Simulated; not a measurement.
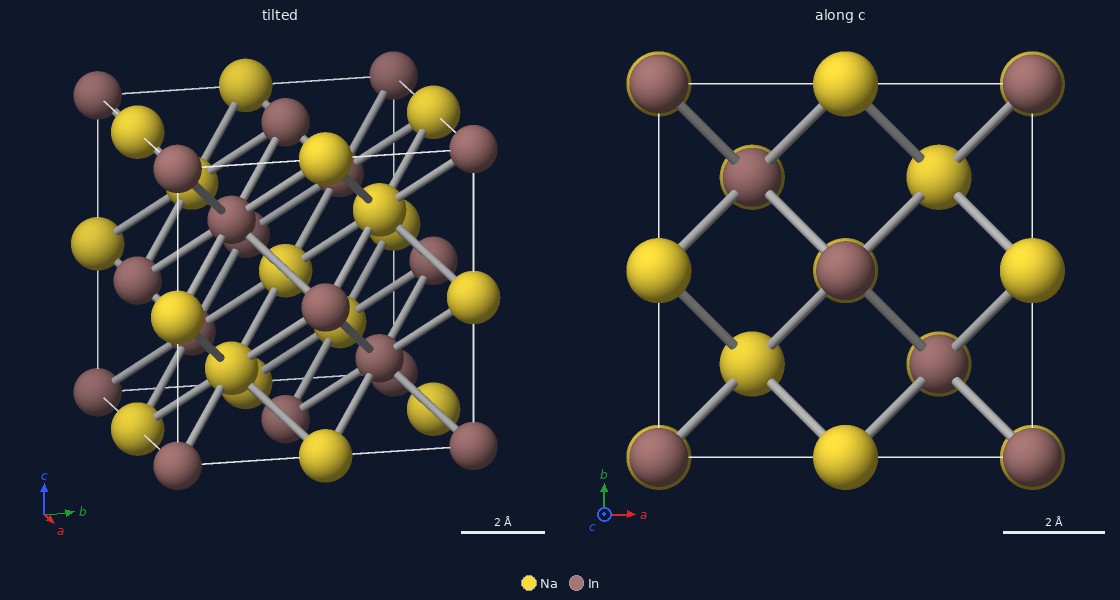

The figure gives a ball-and-stick picture of the atoms, viewed slightly off an axis and along the c axis. Lines trace the edges of the conventional unit cell.

NaIn, space group Fd-3m (No. 227), a = 7.467 Å, b = 7.467 Å, c = 7.467 Å, α = 90.00°, β = 90.00°, γ = 90.00°. Origin of the cell: a structure as deposited in the Crystallography Open Database. Earlier steps of the study may have refined or changed the cell and positions. A calculation with the program used it as input.

This one geometry was computed with an electronic-structure code (DFT, plane waves, PAW) at four levels of theory: PBE, r2SCAN, PBEsol and PBE with spin-orbit coupling.

### How does the band gap change with the level of theory?

All levels give a metal.

### Collect the results in a table.

| level | cutoff (eV) | k-mesh of the run's cell | gap (eV) | pressure (GPa) |
| --- | --- | --- | --- | --- |
| PBE | 420 | 10×10×10 | metal | 0.0 |
| r2SCAN | 500 | 10×10×10 | metal | -1.4 |
| PBEsol | 420 | 10×10×10 | metal | -1.4 |
| PBE with spin-orbit coupling | 420 | 10×10×10 | metal | -0.1 |

Gaps are taken on the k-mesh or band path of each run.

Wall-clock times with 4 atoms in the input: PBEsol single point, 47 s; PBE single point, 51 s; r2SCAN single point, 68 s; PBE single point with spin-orbit coupling, 76 s. They ran on one thread of Intel Xeon Platinum 8488C (Sapphire Rapids). This isn't a like-for-like benchmark. The hosts were shared, and the program was a development build.
